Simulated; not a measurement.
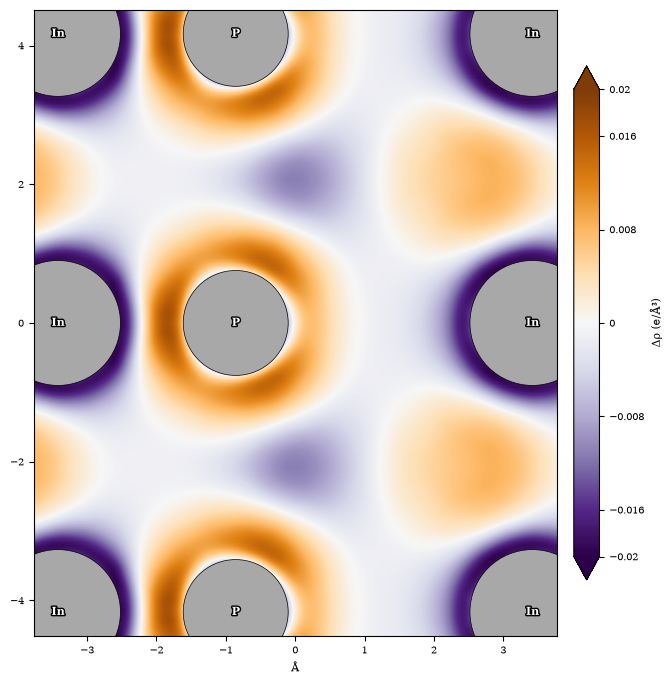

InP. Difference of the valence pseudo-densities of two functionals at the same geometry, on the (11̄0) plane of the calculation cell: one of LDA and r2SCAN less the other.

Space group P6₃mc; a cell that goes back to a database of computed crystals (as listed there, or changed since), not necessarily the ambient phase.

Both computed with an electronic-structure code (plane waves, PAW), on the same k-point mesh. Grey discs cover the atomic cores.

**Which was subtracted from which, and what does the map show?**

It is r2SCAN less LDA. Against LDA, r2SCAN gives less density around In (−0.016 e/Å³ on average at 1.1 Å from the nucleus), more density around P (+0.010 e/Å³ on average at 0.9 Å from the nucleus) and a change of +0.007 e/Å³ at the midpoint of In–P.

Timing: of two timed runs behind this (inputs of 4 atoms), the shorter needed 4.3 s of wall time and the longer 8.8 s, on one thread of Intel Xeon at 2.3 GHz. The hosts were shared, and the program was a development build.
